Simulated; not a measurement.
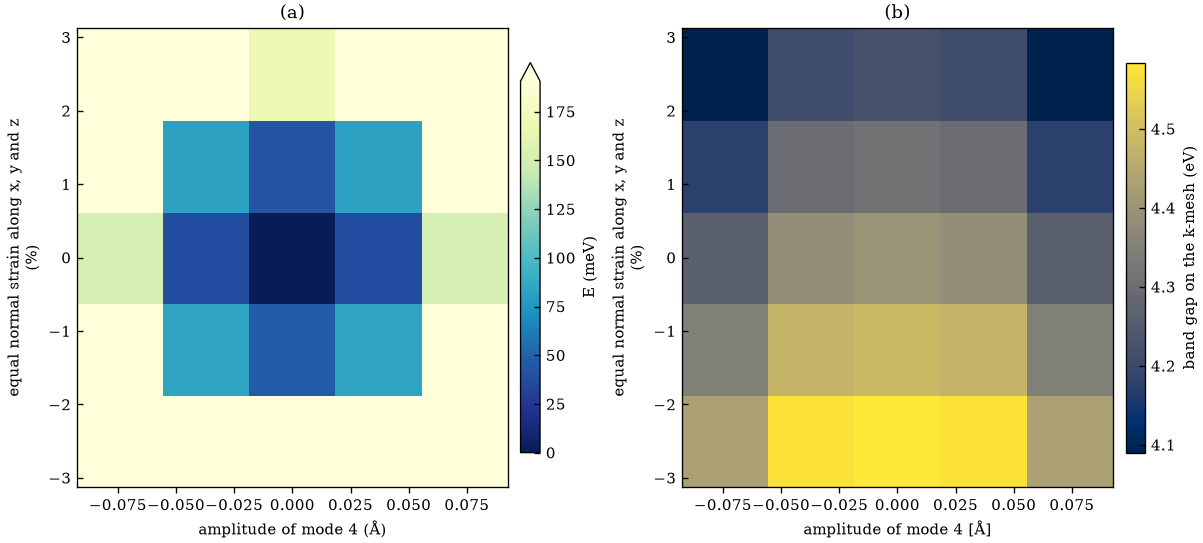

C (Fd-3m, No. 227; 4 atoms in the cell). The energy is mapped over a normal mode and a strain (zone-centre modes of the 4-atom cell of this scan, which folds in the wave vector (0, 0, 1/2) of the primitive cell) (x, y and z along the cube axes). The first coordinate is: amplitude of mode 4 (560 cm⁻¹), largest displacement in the unstrained cell; the second: equal normal strain along x, y and z. Nothing is relaxed (the pattern is fixed in fractional coordinates). The scan uses a 5 × 5 grid; 15 points were computed and 10 follow by symmetry. Points are written as (first, second). All energies are given in meV per cell relative to the lowest grid point. Method: DFT r2SCAN, scalar-relativistic, plane waves, PAW. Settings: cutoff 520 eV, k-mesh 12×12×10 in the order of the run's cell vectors, gaussian smearing 0.05 eV, no spin polarisation.

Panel (a) is the energy; panel (b) is the computed band gap on the k-mesh, in eV.

Drawn: one coloured cell a grid point, one colour for all values above the top of the scale.

How does the band gap on the k-mesh vary over the map, and what is it at the lowest grid point?

It runs from 4.09 eV at (−0.074 Å, 2.50 %) to 4.58 eV at (0.000 Å, −2.50 %). At the lowest grid point, (0.000 Å, 0.00 %), it is 4.40 eV.

The run behind this (4 atoms in its input) took 4.5 min of wall time on one thread of Arm Neoverse V2. Command: `dft run input.yaml --threads 1 --pin off --max-ram 2048MiB --backend cpu --events-out ev --progress --plain --runs-dir out`. The host was shared, so the time is rough. The program was a development build.
